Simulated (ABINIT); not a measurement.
# LaTe (Fm-3m) in ABINIT: a series of runs

One crystal, LaTe, is run at these levels: LDA, r2SCAN, PBE; tasks: single point.

Everything below comes from runs of ABINIT 10.8.3 (patched build). Logs are shortened: lines on timing, memory, paths and dates and some standing lists are left out, and cuts for length are marked. The log counts tension as positive stress, the text compression.

## (1) The crystal as given

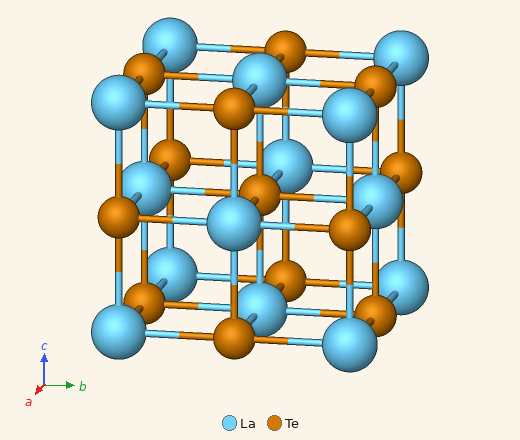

The structure, seen slightly off an axis (lanthanum blue, tellurium orange).

## (2) Single point, LDA

File run.abi:

```
# Pseudopotentials
pp_dirpath "./"
pseudos "La.LDA_PW-JTH.xml, Te.LDA_PW-JTH.xml"

# Structure
acell 4.5509392437 4.5509392437 4.5509392437 Angstrom
rprim
     0.0000000000     0.7071067812     0.7071067812
     0.7071067812     0.0000000000     0.7071067812
     0.7071067812     0.7071067812     0.0000000000
ntypat 2
znucl 57 52
natom 2
typat 1 2
xred
     0.0000000000     0.0000000000     0.0000000000
     0.5000000000     0.5000000000     0.5000000000

# Plane-wave basis
ecut 25.0
pawecutdg 47.0

# k points
kptopt 1
ngkpt 4 4 4
nshiftk 1
shiftk 0.0 0.0 0.0

# Exchange and correlation
ixc 7

# Bands and occupations
nband 16
occopt 3
tsmear 0.05 eV

# SCF cycle
nstep 100
tolvrs 1.0e-9

# Output
iomode 3
prtwf 0
prteig 0
prtebands 0
prtvol 2
prtden 1
prtvha 1
prtvclmb 1
prtpot 1
```

Potentials or basis: JTH PAW LDA v2.0.

On the command line:

```console
> abinit run.abi > log 2>&1
```

run.abo:

```text
.Version 10.8.3 of ABINIT
 Symmetries : space group Fm -3 m (#225); Bravais cF (face-center cubic)
================================================================================
 Values of the parameters that define the memory need of the present run
     intxc =       0    ionmov =       0      iscf =      17    lmnmax =      32
     lnmax =       8     mgfft =      40  mpssoang =       4    mqgrid =    3001
     natom =       2  nloc_mem =       2    nspden =       1   nspinor =       1
    nsppol =       1      nsym =      48    n1xccc =       1    ntypat =       2
    occopt =       3   xclevel =       1
       mpw =        2720          nfft =       64000          nkpt =           8
 PAW method is used; the additional fine FFT grid is defined by:
   mgfftf=        54    nfftf =    157464
================================================================================
================================================================================

--------------------------------------------------------------------------------
------------- Echo of variables that govern the present computation ------------
--------------------------------------------------------------------------------
 -outvars: echo values of preprocessed input variables --------
            acell      8.6000287862E+00  8.6000287862E+00  8.6000287862E+00 Bohr
              amu      1.38905500E+02  1.27600000E+02
             ecut      2.50000000E+01 Hartree
              ixc           7
         kptrlatt        4    0    0      0    4    0      0    0    4
          kptrlen      3.44001151E+01
            natom           2
            nband          16
            ngfft          40      40      40
          ngfftdg          54      54      54
             nkpt           8
            nstep         100
             nsym          48
           ntypat           2
           occopt           3
        pawecutdg      4.70000000E+01 Hartree
        prtebands           0
           prteig           0
           prtpot           1
         prtvclmb           1
           prtvha           1
           prtvol           2
            prtwf           0
            rprim      0.0000000000E+00  7.0710678120E-01  7.0710678120E-01
                       7.0710678120E-01  0.0000000000E+00  7.0710678120E-01
                       7.0710678120E-01  7.0710678120E-01  0.0000000000E+00
          spgroup         225
           tolvrs      1.00000000E-09
           tsmear      1.83746611E-03 Hartree
            typat      1  2
           useylm           1
           xangst      0.0000000000E+00  0.0000000000E+00  0.0000000000E+00
                       3.2180000000E+00  3.2180000000E+00  3.2180000000E+00
            xcart      0.0000000000E+00  0.0000000000E+00  0.0000000000E+00
                       6.0811386733E+00  6.0811386733E+00  6.0811386733E+00
             xred      0.0000000000E+00  0.0000000000E+00  0.0000000000E+00
                       5.0000000000E-01  5.0000000000E-01  5.0000000000E-01
            znucl       57.00000   52.00000

================================================================================

 chkinp: Checking input parameters for consistency.

================================================================================
== DATASET  1 ==================================================================

--- !DatasetInfo
iteration_state: {dtset: 1, }
dimensions: {natom: 2, nkpt: 8, mband: 16, nsppol: 1, nspinor: 1, nspden: 1, mpw: 2720, }
cutoff_energies: {ecut:  25.0, pawecutdg:  47.0, }
electrons: {nelect:   1.70000000E+01, charge:   0.00000000E+00, occopt:   3.00000000E+00, tsmear:   1.83746611E-03, }
meta: {optdriver: 0, ionmov: 0, optcell: 0, iscf: 17, paral_kgb: 0, }
...

 Exchange-correlation functional for the present dataset will be:
  LDA: Perdew-Wang 92 LSD fit to Ceperley-Alder data - ixc=7
  J.P.Perdew and Y.Wang, PRB 45, 13244 (1992)

 Real(R)+Recip(G) space primitive vectors, cartesian coordinates (Bohr,Bohr^-1):
 R(1)=  0.0000000  6.0811387  6.0811387  G(1)= -0.0822214  0.0822214  0.0822214
 R(2)=  6.0811387  0.0000000  6.0811387  G(2)=  0.0822214 -0.0822214  0.0822214
 R(3)=  6.0811387  6.0811387  0.0000000  G(3)=  0.0822214  0.0822214 -0.0822214
 Unit cell volume ucvol=  4.4976403E+02 bohr^3
 Angles (23,13,12)=  6.00000000E+01  6.00000000E+01  6.00000000E+01 degrees

 Coarse grid specifications (used for wave-functions):

 getcut: wavevector=  0.0000  0.0000  0.0000  ngfft=  40  40  40
         ecut(hartree)=     25.000   => boxcut(ratio)=   2.06645

 Fine grid specifications (used for densities):

 getcut: wavevector=  0.0000  0.0000  0.0000  ngfft=  54  54  54
[... 88 lines left out ...]
 Mean square residual over all n,k,spin=   14.467E-07; max=  65.223E-06
   0.0000  0.0000  0.0000    1  1.87139E-06 kpt; spin; max resid(k); each band:
  2.60E-13 3.97E-14 4.24E-14 4.08E-14 7.66E-14 4.63E-14 4.77E-14 4.93E-14
  7.31E-14 6.66E-14 1.04E-10 8.33E-11 3.78E-07 3.34E-07 2.41E-08 1.87E-06
   0.2500  0.0000  0.0000    1  2.12748E-05 kpt; spin; max resid(k); each band:
  6.82E-14 5.61E-14 2.44E-14 1.74E-14 1.64E-13 4.01E-13 3.82E-13 3.89E-13
  3.66E-12 7.49E-12 6.28E-11 2.41E-09 1.94E-06 9.45E-06 5.96E-06 2.13E-05
   0.5000  0.0000  0.0000    1  6.52227E-05 kpt; spin; max resid(k); each band:
  3.70E-14 1.03E-13 1.12E-14 1.06E-14 1.07E-13 5.38E-14 2.87E-14 2.98E-14
  1.14E-11 5.83E-11 2.65E-11 2.47E-11 3.69E-09 1.76E-09 2.75E-08 6.52E-05
   0.2500  0.2500  0.0000    1  2.48599E-05 kpt; spin; max resid(k); each band:
  2.33E-13 5.79E-14 5.32E-14 4.30E-14 6.62E-14 1.52E-13 1.32E-12 4.90E-13
  5.08E-13 1.30E-09 3.40E-11 1.65E-08 1.31E-09 9.51E-07 2.49E-05 9.52E-09
   0.5000  0.2500  0.0000    1  1.48744E-09 kpt; spin; max resid(k); each band:
  2.96E-14 7.58E-14 2.75E-14 2.12E-14 6.71E-14 2.06E-13 3.25E-13 3.67E-13
  2.56E-12 1.13E-11 8.02E-13 1.02E-11 9.88E-11 2.50E-11 3.06E-10 1.49E-09
  -0.2500  0.2500  0.0000    1  3.67501E-05 kpt; spin; max resid(k); each band:
  1.33E-13 1.05E-13 5.69E-14 7.89E-15 9.05E-14 1.42E-13 1.70E-13 7.01E-13
  6.00E-12 1.72E-10 1.67E-11 1.06E-09 6.20E-09 6.03E-08 1.36E-08 3.68E-05
   0.5000  0.5000  0.0000    1  1.13980E-05 kpt; spin; max resid(k); each band:
  1.73E-14 8.77E-14 6.59E-14 4.72E-14 2.52E-14 1.07E-13 9.37E-13 3.42E-13
  6.84E-15 8.03E-11 5.80E-09 4.89E-12 3.95E-07 4.04E-06 1.14E-05 1.37E-11
  -0.2500  0.5000  0.2500    1  1.63004E-07 kpt; spin; max resid(k); each band:
  9.93E-14 8.24E-14 9.95E-14 3.71E-14 4.18E-14 2.01E-13 3.72E-13 3.57E-13
  2.27E-12 7.46E-12 2.21E-11 4.21E-10 4.06E-10 4.13E-10 1.55E-08 1.63E-07
 reduced coordinates (array xred) for    2 atoms
       0.000000000000      0.000000000000      0.000000000000
       0.500000000000      0.500000000000      0.500000000000
 rms dE/dt=  0.0000E+00; max dE/dt=  0.0000E+00; dE/dt below (all hartree)
    1       0.000000000000      0.000000000000      0.000000000000
    2       0.000000000000      0.000000000000      0.000000000000

 cartesian coordinates (angstrom) at end:
    1      0.00000000000000     0.00000000000000     0.00000000000000
    2      3.21800000004947     3.21800000004947     3.21800000004947

 cartesian forces (hartree/bohr) at end:
    1     -0.00000000000000    -0.00000000000000    -0.00000000000000
    2     -0.00000000000000    -0.00000000000000    -0.00000000000000
 frms,max,avg= 0.0000000E+00 0.0000000E+00   0.000E+00  0.000E+00  0.000E+00 h/b

 cartesian forces (eV/Angstrom) at end:
    1     -0.00000000000000    -0.00000000000000    -0.00000000000000
    2     -0.00000000000000    -0.00000000000000    -0.00000000000000
 frms,max,avg= 0.0000000E+00 0.0000000E+00   0.000E+00  0.000E+00  0.000E+00 e/A
 length scales=  8.600028786239  8.600028786239  8.600028786239 bohr
              =  4.550939243700  4.550939243700  4.550939243700 angstroms
 Fermi (or HOMO) energy (hartree) =  -0.02492   Average Vxc (hartree)=  -0.36808
 Eigenvalues (hartree) for nkpt=   8  k points:
 kpt#   1, nband= 16, wtk=  0.01563, kpt=  0.0000  0.0000  0.0000 (reduced coord)
  -1.24948   -0.64666   -0.64666   -0.64666   -0.47435   -0.10342   -0.10342   -0.10342
  -0.02043   -0.02043   -0.02043    0.00412    0.00412    0.01857    0.03415    0.03421
      occupation numbers for kpt#   1
   2.00000    2.00000    2.00000    2.00000    2.00000    2.00000    2.00000    2.00000
   0.15986    0.15986    0.15986    0.00000    0.00000    0.00000    0.00000    0.00000
 kpt#   2, nband= 16, wtk=  0.12500, kpt=  0.2500  0.0000  0.0000 (reduced coord)
  -1.24907   -0.65625   -0.64705   -0.64705   -0.45455   -0.16838   -0.13957   -0.13957
  -0.01366    0.00318    0.00318    0.02631    0.02632    0.02973    0.03443    0.03938
      occupation numbers for kpt#   2
   2.00000    2.00000    2.00000    2.00000    2.00000    2.00000    2.00000    2.00000
   0.00435    0.00000    0.00000    0.00000    0.00000    0.00000    0.00000    0.00000
 kpt#   3, nband= 16, wtk=  0.06250, kpt=  0.5000  0.0000  0.0000 (reduced coord)
  -1.24865   -0.66460   -0.64744   -0.64744   -0.43387   -0.21170   -0.16176   -0.16176
   0.00898    0.02155    0.02155    0.02953    0.02953    0.03302    0.03456    0.06362
      occupation numbers for kpt#   3
   2.00000    2.00000    2.00000    2.00000    2.00000    2.00000    2.00000    2.00000
[... 16 lines left out ...]
      occupation numbers for kpt#   6
   2.00000    2.00000    2.00000    2.00000    2.00000    2.00000    2.00000    2.00000
   0.00000    0.00000    0.00000    0.00000    0.00000    0.00000    0.00000    0.00000
 kpt#   7, nband= 16, wtk=  0.04688, kpt=  0.5000  0.5000  0.0000 (reduced coord)
  -1.24840   -0.65750   -0.65101   -0.65101   -0.46185   -0.15225   -0.11823   -0.11823
  -0.07898    0.02574    0.02576    0.02852    0.02852    0.03287    0.04197    0.04287
      occupation numbers for kpt#   7
   2.00000    2.00000    2.00000    2.00000    2.00000    2.00000    2.00000    2.00000
   2.00000    0.00000    0.00000    0.00000    0.00000    0.00000    0.00000    0.00000
 kpt#   8, nband= 16, wtk=  0.09375, kpt= -0.2500  0.5000  0.2500 (reduced coord)
  -1.24839   -0.65428   -0.65428   -0.65305   -0.45131   -0.16645   -0.14708   -0.14708
  -0.00247   -0.00247    0.02716    0.02716    0.02849    0.03176    0.03279    0.05353
      occupation numbers for kpt#   8
   2.00000    2.00000    2.00000    2.00000    2.00000    2.00000    2.00000    2.00000
   0.00001    0.00001    0.00000    0.00000    0.00000    0.00000    0.00000    0.00000
 Total charge density [el/Bohr^3]
)     Maximum=    2.5267E-01  at reduced coord.    0.9444    0.9444    0.9444
)Next maximum=    2.5267E-01  at reduced coord.    0.1667    0.9444    0.9444
)     Minimum=   -2.8104E-02  at reduced coord.    0.5000    0.5000    0.5000
)Next minimum=   -2.5424E-02  at reduced coord.    0.5000    0.5000    0.4815
   Integrated=    1.7000E+01

--- !EnergyTerms
iteration_state     : {dtset: 1, }
comment             : Components of total free energy in Hartree
kinetic             :  1.21754305945298E+01
hartree             :  4.81565859516542E+00
xc                  : -1.45161273183340E+01
Ewald energy        : -3.55060183972116E+01
psp_core            :  6.53533721135434E+00
local_psp           : -1.40039175014504E+01
PAW spherical_terms : -2.32881562897752E-01
internal            : -4.07325183788442E+01
'-kT*entropy'       : -3.38345566191718E-04
total_energy        : -4.07328567244104E+01
total_energy_eV     : -1.10839749723014E+03
...

--- !EnergyTermsDC
iteration_state     : {dtset: 1, }
comment             : '"Double-counting" decomposition of free energy'
band_energy         : -8.28004784560585E+00
Ewald energy        : -3.55060183972116E+01
psp_core            :  6.53533721135434E+00
xc_dc               : -7.84492025872781E+00
PAW spherical_terms :  4.36313638772820E+00
internal            : -4.07325129024627E+01
'-kT*entropy'       : -3.38345566191718E-04
total_energy_dc     : -4.07328512480289E+01
total_energy_dc_eV  : -1.10839734821020E+03
...

--- !EnergyTermsWithPAWCore
iteration_state     : {dtset: 1, }
comment             : 'Components of total free energy, including PAW core contributions'
Total energy        : -1.52761825606530E+04
Total energy DC     : -1.52761825551766E+04
Total energy (eV)   : -4.15686104022048E+05
Total energy DC (eV): -4.15686103873028E+05
...

 Cartesian components of stress tensor (hartree/bohr^3)
  sigma(1 1)=  8.72323992E-05  sigma(3 2)=  0.00000000E+00
  sigma(2 2)=  8.72323992E-05  sigma(3 1)=  0.00000000E+00
  sigma(3 3)=  8.72323992E-05  sigma(2 1)=  0.00000000E+00

-Cartesian components of stress tensor (GPa)         [Pressure= -2.5665E+00 GPa]
- sigma(1 1)=  2.56646579E+00  sigma(3 2)=  0.00000000E+00
- sigma(2 2)=  2.56646579E+00  sigma(3 1)=  0.00000000E+00
- sigma(3 3)=  2.56646579E+00  sigma(2 1)=  0.00000000E+00

== END DATASET(S) ==============================================================
================================================================================

 -outvars: echo values of variables after computation  --------
            acell      8.6000287862E+00  8.6000287862E+00  8.6000287862E+00 Bohr
           etotal     -4.0732851248E+01
            fcart     -0.0000000000E+00 -0.0000000000E+00 -0.0000000000E+00
                      -0.0000000000E+00 -0.0000000000E+00 -0.0000000000E+00
            rprim      0.0000000000E+00  7.0710678120E-01  7.0710678120E-01
                       7.0710678120E-01  0.0000000000E+00  7.0710678120E-01
                       7.0710678120E-01  7.0710678120E-01  0.0000000000E+00
           strten      8.7232399186E-05  8.7232399186E-05  8.7232399186E-05
                       0.0000000000E+00  0.0000000000E+00  0.0000000000E+00
           xangst      0.0000000000E+00  0.0000000000E+00  0.0000000000E+00
                       3.2180000000E+00  3.2180000000E+00  3.2180000000E+00
             xred      0.0000000000E+00  0.0000000000E+00  0.0000000000E+00
                       5.0000000000E-01  5.0000000000E-01  5.0000000000E-01
 Calculation completed.
```

Wall time 9.7 s (1 thread of Arm Neoverse V2, shared host); peak memory 0.13 GiB.

Results:

```
Free energy                                           : -1108.3973 eV
Pressure                                              : -2.6 GPa
Band gap on the k mesh                                : none (metal or under the smearing width)
Valence electrons inside the program's atomic spheres : La 7.91; Te 3.23
```

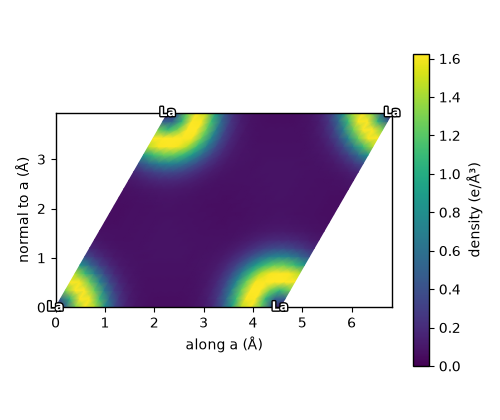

Electron density as the program wrote it (valence pseudo-density with compensation charges) in the ac plane at y = 0.000 (fractional), which holds La.

Caveat: the k mesh is coarse (spacing up to 0.42 Å⁻¹), so the values aren't converged.

## (3) Single point, r2SCAN

File run.abi:

```
# Pseudopotentials
pp_dirpath "./"
pseudos "La.GGA_PBE-JTH.xml, Te.GGA_PBE-JTH.xml"

# Structure
acell 3*1.0
rprim
     0.0000000000     6.0811386690     6.0811386690
     6.0811386690     0.0000000000     6.0811386690
     6.0811386690     6.0811386690     0.0000000000
ntypat 2
znucl 57 52
natom 2
typat 1 2
xcart
     0.0000000000     0.0000000000     0.0000000000
     3.2180000000     3.2180000000     3.2180000000 Angstrom

# Plane-wave basis
ecut 653.073270 eV
pawecutdg 46.0

# k points
kptopt 1
ngkpt 3 3 3
nshiftk 1
shiftk 0.0 0.0 0.0

# Exchange and correlation
ixc -497498
usekden 1
pawxcdev 0

# Bands and occupations
nband 16
occopt 3
tsmear 0.05 eV

# SCF cycle
nstep 100
tolvrs 1.0e-7

# Output
iomode 3
prtwf 0
prteig 0
prtebands 0
enunit 1
prtvol 2
prtden 1
prtvha 1
prtvclmb 1
prtpot 1
```

Potentials or basis: JTH PAW PBE v2.0.

On the command line:

```console
> abinit run.abi > log 2>&1
```

It took 21 s on 1 thread of Arm Neoverse V2, shared host; peak memory 0.19 GiB.

Results (log left out):

* Free energy: 228.5180 eV
* Pressure: 2.1 GPa
* Band gap on the k mesh: none (metal or under the smearing width)
* Valence electrons inside the program's atomic spheres: La 7.90; Te 3.23

Levels at points of the mesh, in eV from the Fermi level:
| k point | band 6 | band 7 | band 8 | band 9 | band 10 | band 11 |
| --- | --- | --- | --- | --- | --- | --- |
| (0.00, 0.00, 0.00) | -2.92 | -2.92 | -2.92 | -0.32 | -0.32 | -0.32 |

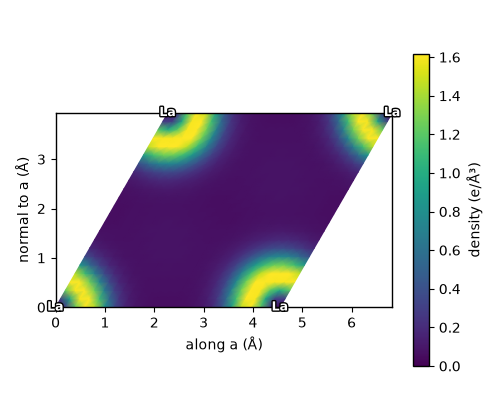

Electron density as the program wrote it (valence pseudo-density with compensation charges) in the ac plane at y = 0.000 (fractional), which holds La.

Caveat: the k mesh is coarse (spacing up to 0.56 Å⁻¹), so the values aren't converged; totals of a meta-GGA on PAW files have another zero than those of a GGA; the PAW data sets were made with another functional, which shifts forces and pressure a little. Spin-orbit coupling is left out, which matters for the levels of La, Te.

[end of part 1 of 2]
